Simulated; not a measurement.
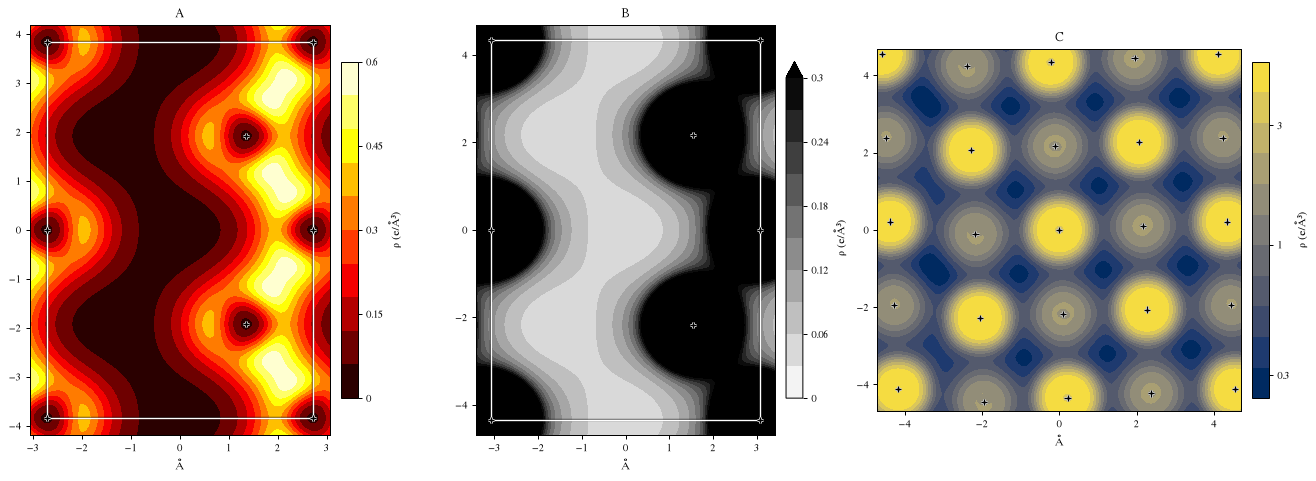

The valence charge density (pseudo) of 3 systems, each on a plane through atoms (crosses mark nuclei in the plane).

These are results of DFT PBEsol, scalar-relativistic, plane waves, PAW, not measurements.

System 1: Zr, the (101) plane of the conventional cell. Space group Fd-3m.

```cif
data_structure
_symmetry_space_group_name_H-M 'P 1'
_symmetry_Int_Tables_number 1
_cell_length_a 6.1392
_cell_length_b 6.1392
_cell_length_c 6.1392
_cell_angle_alpha 90.000
_cell_angle_beta 90.000
_cell_angle_gamma 90.000
_cell_volume 231.39
loop_
_atom_site_label
_atom_site_type_symbol
_atom_site_fract_x
_atom_site_fract_y
_atom_site_fract_z
_atom_site_occupancy
Zr1 Zr 0.00000 0.00000 0.00000 1
Zr2 Zr 0.50000 0.50000 0.00000 1
Zr3 Zr 0.50000 0.00000 0.50000 1
Zr4 Zr 0.00000 0.50000 0.50000 1
Zr5 Zr 0.25000 0.25000 0.25000 1
Zr6 Zr 0.75000 0.75000 0.25000 1
Zr7 Zr 0.75000 0.25000 0.75000 1
Zr8 Zr 0.25000 0.75000 0.75000 1
```

System 2: WC, the (110) plane of the conventional cell. Space group P2₁/m; a cell that goes back to a database of computed crystals (as listed there, or changed since), not necessarily the ambient phase; not relaxed (largest force 0.7 eV/Å).

```yaml
crystal:
  lattice:
    - [2.17269, 2.17269, 0.00000]
    - [-2.17269, 2.17269, 0.00000]
    - [-0.43454, -0.43454, 8.69074]
  atoms:
    - { symbol: W, position: [0.17500, 0.25000, 0.12500] }
    - { symbol: W, position: [0.72500, 0.75000, 0.37500] }
    - { symbol: W, position: [0.27500, 0.25000, 0.62500] }
    - { symbol: W, position: [0.82500, 0.75000, 0.87500] }
    - { symbol: C, position: [0.67500, 0.75000, 0.12500] }
    - { symbol: C, position: [0.22500, 0.25000, 0.37500] }
    - { symbol: C, position: [0.77500, 0.75000, 0.62500] }
    - { symbol: C, position: [0.32500, 0.25000, 0.87500] }
```

System 3: Si, the (011) plane of the conventional cell. Space group Fd-3m.

```xyz
8
Lattice="5.4331 0.0000 0.0000 0.0000 5.4331 0.0000 0.0000 0.0000 5.4331" Properties=species:S:1:pos:R:3 pbc="T T T"
Si    0.0000    0.0000    0.0000
Si    2.7166    2.7166    0.0000
Si    2.7166    0.0000    2.7166
Si    0.0000    2.7166    2.7166
Si    1.3583    1.3583    1.3583
Si    4.0748    4.0748    1.3583
Si    4.0748    1.3583    4.0748
Si    1.3583    4.0748    4.0748
```

Question: Match each panel to its system.

Answer: Panel A is system 3, Si: the plane holds Si. Si–Si (2.35 Å): ρ is about 0.56 e/Å³ halfway. Panel B is system 1, Zr: the plane holds Zr. Zr–Zr (2.66 Å): ρ at the midpoint is about 0.34 e/Å³. Panel C is system 2, WC: the plane holds W and C. W–C (2.17 Å): ρ is about 0.67 e/Å³ halfway.

Wall time of the runs: PBEsol cell relaxation (2 runs, 2 atoms), 5.8 to 6.3 s each on one thread; PBEsol single point (8 atoms), 87 s on 2 threads. They ran on Arm Neoverse V2. Launch command of the longest: `dft run input.yaml --threads 2 --pin off --max-ram 5120MiB --backend cpu --events-out ev --progress --plain --runs-dir out`. The times give a sense of scale, and aren't a controlled comparison. The hosts were shared, so the times are rough. The program was a development build.
